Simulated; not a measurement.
Single-point calculation, with input and output: CrSe2

- system: CrSe2 (P-3m1, 3 atoms in the cell)
- method: DFT PBE+D3(BJ), scalar-relativistic, plane waves, PAW, spin-polarised

The structure derives from a Materials Project entry. It belongs to a series of runs on one base structure; here: input drawn at random. Figures and captions count atoms from 1; the log counts them from 0 in places.

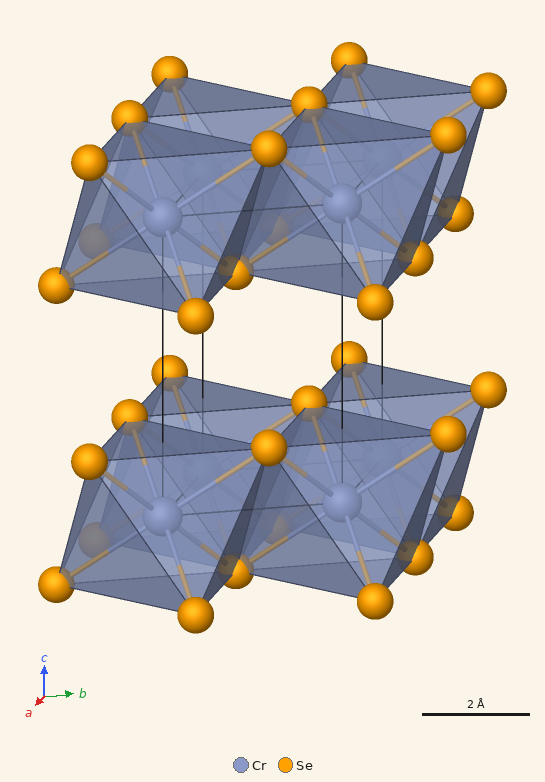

*The structure as given in the input (polyhedral view of the cell of the calculation, seen slightly off an axis; polyhedra are completed across the faces of the cell).*

## Input file
```yaml
crystal:
  lattice:
    - [3.5280658036, 0.0, 0.0]
    - [-1.7640329018, 3.0553946121, 0.0]
    - [0.0, 0.0, 5.7730268628]
  atoms:
    - { symbol: Cr, position: [0.0, 0.0, 0.0], spin: 2.66 }
    - { symbol: Se, position: [0.6666666667, 0.3333333333, 0.75285101], spin: -0.19 }
    - { symbol: Se, position: [0.3333333333, 0.6666666667, 0.24714899], spin: -0.19 }
basis:
  ecutwfc: 420
kpoints:
  mp_grid: { grid: [6, 6, 4] }
hamiltonian:
  xc: pbe
  dispersion: d3bj
scf:
  occupations: { method: gaussian, width: 0.1 }
  lower_state_search: "off"
output:
  forces: true
  stress: true
  eigenvalues: true
  populations: true
magnetization:
  spin_polarized: true
```

Run on 1 thread of an x86-64 CPU, shared host.

Command:
```bash
dft run input.yaml --threads 1 --pin off --max-ram 1331MiB --backend cpu --events-out ev --progress --plain --runs-dir out
```

## What the program printed
```
Engine: dft, x86_64-unknown-linux-gnu
Pseudopotentials: kind: paw
Pseudopotential: Cr, paw, valence charge 14, recommended cutoff 420 eV (normal), Cr.paw
Pseudopotential: Se, paw, valence charge 16, recommended cutoff 420 eV (normal), Se.paw
Functional definition: PBE
  parameter kappa = 0.804
  parameter beta = 0.06672455060314922
  exchange = pbe_x(kappa = kappa, mu = beta*pi^2/3)
  correlation = pbe_c(beta = beta)
Crystal: 3 atoms, lattice volume = 62.231 Å³
Basis set: ecut = 420 eV, 1213 PW (Γ), exchange–correlation on 48×48×80 points (8 copies of the dense FFT grid, shifted against one another)
Bands: 30, of which v1, the nominal top of the filled ones, is band 23 counted from 1 (22 counted from 0)
Symmetry: 12 space group operations
Space group: P-3m1 (ITA 164), of the structure as read, at distance tolerance 4.0e-5 Å
Magnetic group: BNS 164.85 (UNI 1315), of the structure as read, at distance tolerance 4.0e-5 Å
k-points: 24 of 144
Non-local potential: Cr, projectors of the file, l = 0: 3, l = 1: 2, l = 2: 3, l = 3: 1
Non-local potential: Se, projectors of the file, l = 0: 2, l = 1: 2, l = 2: 3, l = 3: 1
PAW form: soft (Blöchl's): semilocal exchange-correlation on the pseudo side does not see the compensation charge
PAW one-centre angular grid: Cr, 590 points (default); XC on 64 Gauss nodes
PAW one-centre angular grid: Se, 590 points (default); XC on 64 Gauss nodes
Initial density: superposition of atomic densities (chi_scale 0.1, normalization cell, long waves kept (reshape's long-wave potential 0.06 eV rms))
Starting moments: Σ|m| = 3.04 μB on 3 of 3 sites
Initial wavefunctions: pseudopotential atomic-orbital guess
Functional: x = pbe(κ = 0.804, μ = 0.2195149727645171), c = pbe(β = 0.06672455060314922)
SCF iter   1: F=—  HF=-14318.836333 eV  |F-HF|=—  |Δ(HF+E_count)|=         —  Δρ=3.57e-2 (↑3.57e-2 ↓3.21e-2)  dr2=1.99e0  dr2_m=3.59e-1  M=2.208 μB ∫|m|=2.888 μB  β_m=0.30  ethr=3.10e-3  ⟨swp⟩=5.1  Hψ=5134  notcnv=0
preconditioner: auto → Kerker (q_TF=auto, 2.594 Å⁻¹)  [metal: Δε(μ)=0.109 eV  Ē_g=9.186 eV  σ=0.100 eV  W_gap=0.49  n_scr=22 (ndim 8)  ℏωp=20.0 eV  f_vac=0.020  D(μ)=1.57/eV (n_scr^D=8)]
spin=Collinear: Kerker preconditioning applied to the charge; magnetization (m = ρ↑ − ρ↓) channel mixes plain (no charge-response kernel on spin).
SCF iter   2: F=—  HF=-14318.787852 eV  |F-HF|=—  |Δ(HF+E_count)|=   4.85e-2  Δρ=2.47e-2 (↑2.04e-2 ↓2.47e-2)  dr2=1.46e0  dr2_m=1.58e-1  M=2.212 μB ∫|m|=2.979 μB  β_m=1.00  ethr=3.10e-3  ⟨swp⟩=2.0  Hψ=2060  notcnv=0  defer=96
SCF iter   3: F=—  HF=-14318.718991 eV  |F-HF|=—  |Δ(HF+E_count)|=   6.89e-2  Δρ=1.03e-2 (↑9.81e-3 ↓1.03e-2)  dr2=5.29e-1  dr2_m=3.15e-3  M=2.208 μB ∫|m|=3.100 μB  β_m=1.00  ethr=3.10e-3  ⟨swp⟩=2.0  Hψ=1648  notcnv=0  defer=96
SCF iter   4: F=—  HF=-14318.589731 eV  |F-HF|=—  |Δ(HF+E_count)|=   1.29e-1  Δρ=4.43e-3 (↑4.43e-3 ↓3.71e-3)  dr2=5.60e-2  dr2_m=3.26e-3  M=2.208 μB ∫|m|=3.184 μB  β_m=1.00  ethr=1.15e-3  ⟨swp⟩=2.2  Hψ=1927  notcnv=0  defer=96
SCF iter   5: F=—  HF=-14318.595493 eV  |F-HF|=—  |Δ(HF+E_count)|=   5.76e-3  Δρ=1.54e-3 (↑1.54e-3 ↓1.34e-3)  dr2=8.90e-3  dr2_m=7.48e-5  M=2.208 μB ∫|m|=3.196 μB  β_m=1.00  ethr=1.22e-4  ⟨swp⟩=2.0  Hψ=2927  notcnv=0  defer=98
SCF iter   6: F=—  HF=-14318.601223 eV  |F-HF|=—  |Δ(HF+E_count)|=   5.73e-3  Δρ=1.29e-3 (↑1.29e-3 ↓1.12e-3)  dr2=2.42e-3  dr2_m=3.04e-5  M=2.208 μB ∫|m|=3.198 μB  β_m=0.30  ethr=1.93e-5  ⟨swp⟩=2.1  Hψ=1738  notcnv=0  defer=98
Mixer restart at iter 6: flushing history
spin-set hold released at iteration 6 (site moments contracting): the magnetisation degrees of freedom join the quasi-Newton model from the next iteration; the mixer history was flushed
SCF iter   7: F=—  HF=-14318.603280 eV  |F-HF|=—  |Δ(HF+E_count)|=   2.06e-3  Δρ=9.72e-4 (↑9.72e-4 ↓8.84e-4)  dr2=1.61e-3  dr2_m=2.28e-5  M=2.208 μB ∫|m|=3.195 μB  β_m=0.57  ethr=5.26e-6  ⟨swp⟩=2.0  Hψ=2389  notcnv=0  defer=98
SCF iter   8: F=—  HF=-14318.607834 eV  |F-HF|=—  |Δ(HF+E_count)|=   4.55e-3  Δρ=4.28e-4 (↑4.14e-4 ↓4.28e-4)  dr2=4.95e-4  dr2_m=2.97e-5  M=2.208 μB ∫|m|=3.184 μB  β_m=0.65  ethr=3.49e-6  ⟨swp⟩=2.0  Hψ=2559  notcnv=0  defer=98
SCF iter   9: F=—  HF=-14318.608268 eV  |F-HF|=—  |Δ(HF+E_count)|=   4.33e-4  Δρ=5.86e-4 (↑5.86e-4 ↓1.77e-4)  dr2=3.74e-4  dr2_m=4.00e-5  M=2.208 μB ∫|m|=3.176 μB  β_m=0.83  ethr=1.08e-6  ⟨swp⟩=2.3  Hψ=1917  notcnv=0  defer=98
SCF iter  10: F=—  HF=-14318.608351 eV  |F-HF|=—  |Δ(HF+E_count)|=   8.31e-5  Δρ=3.73e-4 (↑3.73e-4 ↓3.14e-4)  dr2=4.91e-4  dr2_m=1.67e-6  M=2.208 μB ∫|m|=3.177 μB  β_m=0.71  ethr=8.14e-7  ⟨swp⟩=2.0  Hψ=1756  notcnv=0  defer=98
SCF iter  11: F=—  HF=-14318.608367 eV  |F-HF|=—  |Δ(HF+E_count)|=   1.60e-5  Δρ=1.69e-4 (↑1.69e-4 ↓9.76e-5)  dr2=9.23e-5  dr2_m=1.09e-6  M=2.208 μB ∫|m|=3.172 μB  β_m=0.84  ethr=8.14e-7  ⟨swp⟩=2.0  Hψ=1551  notcnv=0  defer=98
SCF iter  12: F=—  HF=-14318.608371 eV  |F-HF|=—  |Δ(HF+E_count)|=   4.16e-6  Δρ=4.38e-5 (↑4.38e-5 ↓1.94e-5)  dr2=3.30e-6  dr2_m=4.23e-7  M=2.208 μB ∫|m|=3.171 μB  β_m=0.92  ethr=2.01e-7  ⟨swp⟩=2.0  Hψ=1550  notcnv=0  defer=98
SCF iter  13: F=—  HF=-14318.608371 eV  |F-HF|=—  |Δ(HF+E_count)|=   9.83e-8  Δρ=1.23e-5 (↑6.05e-6 ↓1.23e-5)  dr2=1.51e-7  dr2_m=3.01e-8  M=2.208 μB ∫|m|=3.171 μB  β_m=0.96  ethr=7.18e-9  ⟨swp⟩=2.0  Hψ=1624  notcnv=0  defer=98
SCF iter  14: F=—  HF=-14318.608371 eV  |F-HF|=—  |Δ(HF+E_count)|=   2.58e-8  Δρ=1.10e-5 (↑1.10e-5 ↓3.66e-6)  dr2=1.68e-7  dr2_m=8.03e-9  M=2.208 μB ∫|m|=3.172 μB  β_m=0.98  ethr=2.17e-10  ⟨swp⟩=9.4  Hψ=5799  notcnv=0
SCF iter  15: F=-14318.608371 eV  HF=-14318.608371 eV  |F-HF|=3.55e-9  |Δ(HF+E_count)|=   1.17e-8  Δρ=1.82e-6 (↑1.82e-6 ↓4.73e-7)  dr2=3.45e-9  dr2_m=3.12e-10  M=2.208 μB ∫|m|=3.172 μB  ethr=2.17e-10  ⟨swp⟩=2.0  Hψ=4101  notcnv=0
WARN: dispersion: an atom stands within reach of a switch of its C6 between two reference coordination numbers of its element: through that C6 alone, e_disp changes by 0.025 eV or more while the distances to its neighbours run over a stretch of 0.05 Å that contains this geometry (sites counted from 0 in the run's list of atoms or, in a supercell that it derives, in that cell's: here a list of 3) — site 0 (Cr): coordination number 6.126 (about 5.94 to 6.31 with every neighbour 0.05 Å farther or nearer), switch near 6.223 between the references 1.827 (weight 1.00) and 10.619 (weight 0.00), e_disp changing by some 0.23 eV. This is how the published method behaves, and the energy and the forces stay consistent. Where you compare this geometry's total energy with another's, compare their components.e_disp too, and, where the geometries are yours to choose, keep both on one side of the switch, which a site's coordination number tells: a relaxation that ends in reach of it can search the other side under relax.adjacent_minimum: search, except where no move that the cell, the constraints and the symmetry allow carries the atom there
SCF 1 converged in 15 iterations: F = -14318.608371 eV  dr2 = 3.45e-9
  greatest PAW one-centre occupation: 1.000 electrons in one spin orbital (limit 2), on the Cr atom at site 0 (counted from 0), in its partial waves of l = 0
```

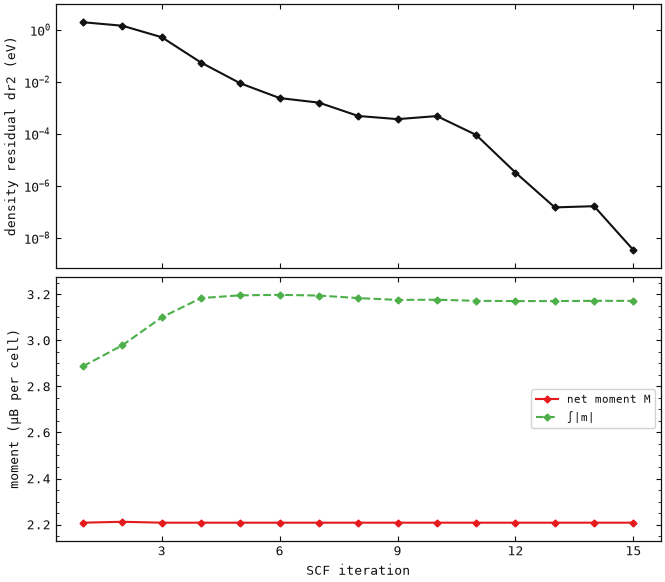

*Convergence of the self-consistent field: density residual dr2 and magnetic moment against the SCF iteration.*

The residual falls almost steadily, with no more than small rises. The net moment stays at 2.2 μB per cell.

```
SCF converged after 15 iterations
Magnetization: 2.2084 μB (24.1042 up, 21.8958 down)
Absolute magnetization: 3.1490 μB (∫|ρ↑−ρ↓|, with the PAW one-centre terms)
Spin contamination: 0.2426 ħ² per cell (⟨S²⟩ above its minimum at these occupations)
Per-site moments (μB) at R_I (Å): [(2.416791502903755, 1.0258597686438078), (-0.1694001868870252, 1.0258597686438078), (-0.16940018688702563, 1.025859768643808)]
Free energy (F): -14318.608371 eV
Harris-Foulkes:  -14318.608371 eV  (|F-HF|=3.55e-9)
Internal energy: -14318.600605 eV  (E = F + TS)
E sigma→0 (E₀):  -14318.604488 eV
Entropy (-TS):   -0.007766 eV (-2.589 meV/atom)
Fermi energy:    9.682483 eV
--- Per-component energies (eV) ---
  E_band       = -983.776441
  E_kinetic    = 577.859913
  E_local      = -6639.829239  (includes V_loc(G=0)·N_el)
  E_nonlocal   = -1109.464555
  E_hartree    = 3182.542467
  E_xc         = -347.008231
  E_vxc        = -373.034686  (∫ρ·V_xc dr)
  E_paw        = -5019.753102  (= ΣΔE_a)
  E_vpaw       = 195.611434  (= ΣTr[D̂ρ^β])
  E_aug_tail   = -0.000836  (compensation charges beyond the density's cutoff)
  E_ewald      = -4961.617592
  E_disp       = -1.329430  (pairwise vdW)
  E_smearing   = -0.007766  (= −TS)
  E_closure    = 0.000000  (closes the sum)
  Σ components = -14318.608371   (vs F -14318.608371, Δ=0.00e0)
--- Forces (eV/Å), atoms counted from 1 ---
  atom   1  Cr     0.00000000     0.00000000     0.00000000
  atom   2  Se    -0.00000000     0.00000000    -0.10970312
  atom   3  Se     0.00000000    -0.00000000     0.10970312
  max |Σ_I F_I| component: 1.16e-18 eV/Å
--- Stress (GPa, compression-positive) ---
       -3.145994       0.000000      -0.000000
        0.000000      -3.145994      -0.000000
       -0.000000       0.000000      -2.562571
  P = ⅓ Tr σ = -2.9515 GPa (-29.515 kbar)
--- Band table (eV; the first three rows and the last of 48) ---
  k-point 0 ↑: bands = ["-62.8669", "-37.6369", "-37.6369", "-37.6350", "-37.6350", "-37.6248", "-37.6248", "-37.6240", "-37.6240", "-37.6185", "-37.6182", "-34.2196", "-34.2117", "-34.2117", "-4.3212", "-2.5851", "4.2822", "6.8113", "6.8113", "8.5140", "8.5140", "8.8927", "10.4108", "10.4108", "10.5278", "12.4272", "12.4272", "15.3864", "15.8439", "18.8148"]
  k-point 1 ↑: bands = ["-62.8669", "-37.6371", "-37.6371", "-37.6349", "-37.6349", "-37.6247", "-37.6247", "-37.6240", "-37.6240", "-37.6185", "-37.6183", "-34.2197", "-34.2117", "-34.2117", "-4.1713", "-2.8588", "4.8879", "6.8297", "6.8297", "8.5092", "8.5092", "8.5325", "9.8477", "10.2947", "10.2947", "12.5893", "12.5893", "15.5851", "16.7623", "18.6925"]
  k-point 2 ↑: bands = ["-62.8669", "-37.6372", "-37.6372", "-37.6348", "-37.6348", "-37.6245", "-37.6245", "-37.6242", "-37.6242", "-37.6184", "-37.6183", "-34.2197", "-34.2117", "-34.2117", "-3.9360", "-3.2083", "5.8325", "6.8486", "6.8486", "7.5898", "8.5044", "8.5044", "9.5310", "10.1897", "10.1897", "12.7435", "12.7435", "15.8515", "17.3981", "18.5716"]
  k-point 23 ↓: bands = ["-60.2367", "-37.6691", "-37.6683", "-37.6683", "-37.6679", "-37.6568", "-37.6568", "-37.6562", "-37.6561", "-37.6479", "-37.6479", "-31.6482", "-31.6387", "-31.6387", "-2.5473", "-2.5473", "5.4084", "5.4084", "5.7963", "6.5941", "8.0349", "8.0349", "11.4794", "11.7479", "11.7479", "13.0849", "13.0849", "17.1832", "17.1832", "18.1288"]
--- Löwdin populations: 3 sites ---
  site symbol       q [e]    m [muB]
     0     Cr     13.4293     2.7174
     1     Se     16.2074    -0.2647
     2     Se     16.2074    -0.2647
  spilling = 0.003387 (of n_electrons = 46.000000)
```

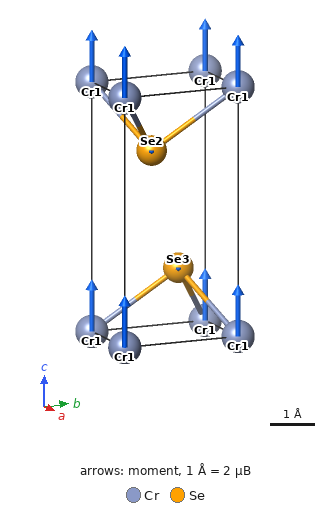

*Magnetic moments of the sites as blue arrows (ball-and-stick view of the cell of the calculation, seen slightly off an axis; atoms are numbered from 1 in the order of the input); small moments hardly show. The run is collinear, so the axis drawn is arbitrary.*

Site moments: Cr1 (2.42 μB); Se2, Se3 (−0.17 μB). They are counted near the atoms and needn't add up to the moment of the cell.

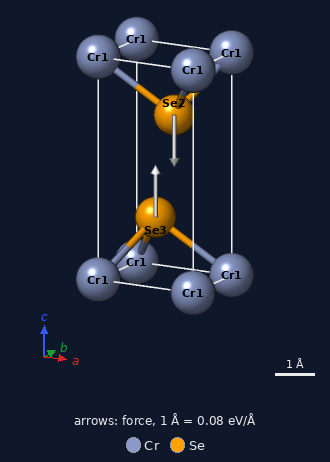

*Forces on the atoms as white arrows (ball-and-stick view of the cell of the calculation, seen slightly off an axis; atoms are numbered from 1 in the order of the input).*

The largest act on Se2, Se3 (0.11 eV/Å). The geometry is not a stationary point of this energy.

## Results in brief

| quantity | value |
| --- | --- |
| outcome | converged |
| space group (tolerance 0.01 Å) | P-3m1 (164) |
| electrons treated | 46 |
| free energy | −14318.6084 eV |
| Fermi energy | 9.682 eV |
| gap on the k-point mesh | none (metallic) |
| net moment of the cell | 2.21 μB |
| integrated absolute moment | 3.15 μB |
| pressure | −2.95 GPa |
| largest force (length of the vector) | 0.110 eV/Å |
| wall time | 16 s |
| peak memory | 0.4 GiB |
